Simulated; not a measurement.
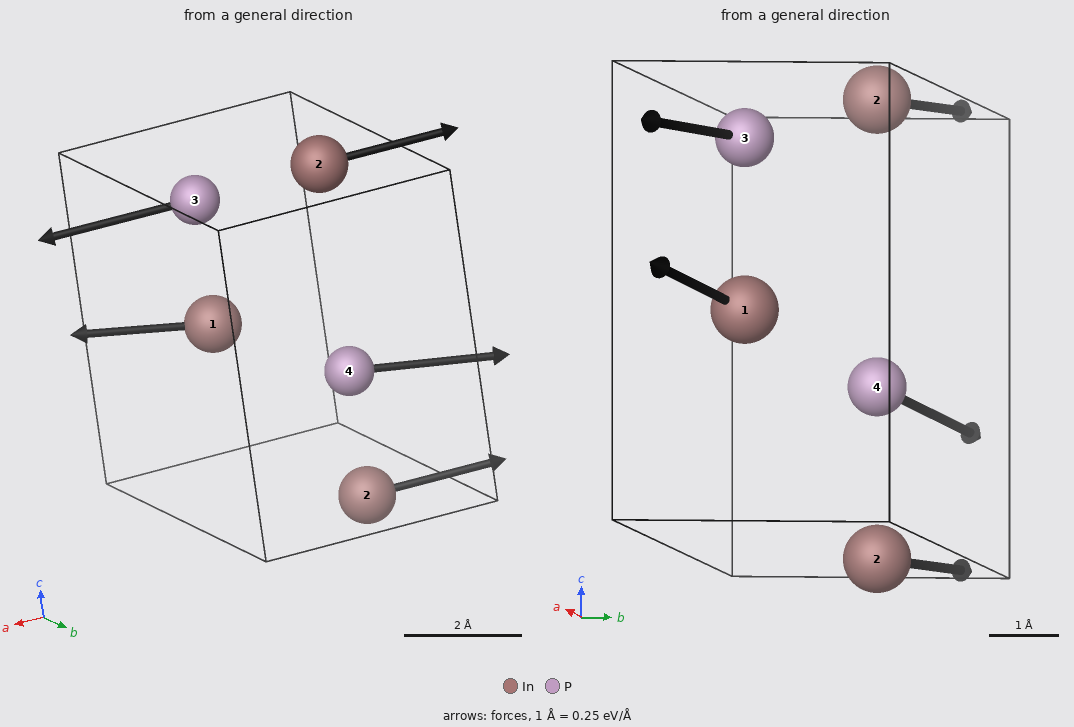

Shown here is a spheres-only view of the crystal, taken from two general directions. The wireframe shows the simulation cell. The arrows are the computed forces on the atoms.

System: InP. All computed values are from the program, DFT PBE, scalar-relativistic, plane waves, PAW. Settings: a plane-wave cutoff of 420 eV, the zone sampled with 9×9×4 points, Gaussian smearing of 0.05 eV, no spin polarisation.

### Is the structure at a minimum of the energy?

No. The atoms still feel forces of up to about 0.6 eV/Å, far above a usual threshold of 0.01 to 0.03 eV/Å.

### Which atom has the biggest force on it?

P3 and P4, about 0.6 eV/Å.

### List the mean force on each species.

Mean magnitudes: about In 0.5 eV/Å, P 0.6 eV/Å.

Origin of the cell: a structure listed in the Materials Project. The cell was then strained or its atoms displaced on purpose. It was the input of a calculation with the program.

Run time: the PBE single point behind this (4 atoms in its input) needed 33 s on one thread (processor not recorded). The program was a development build.
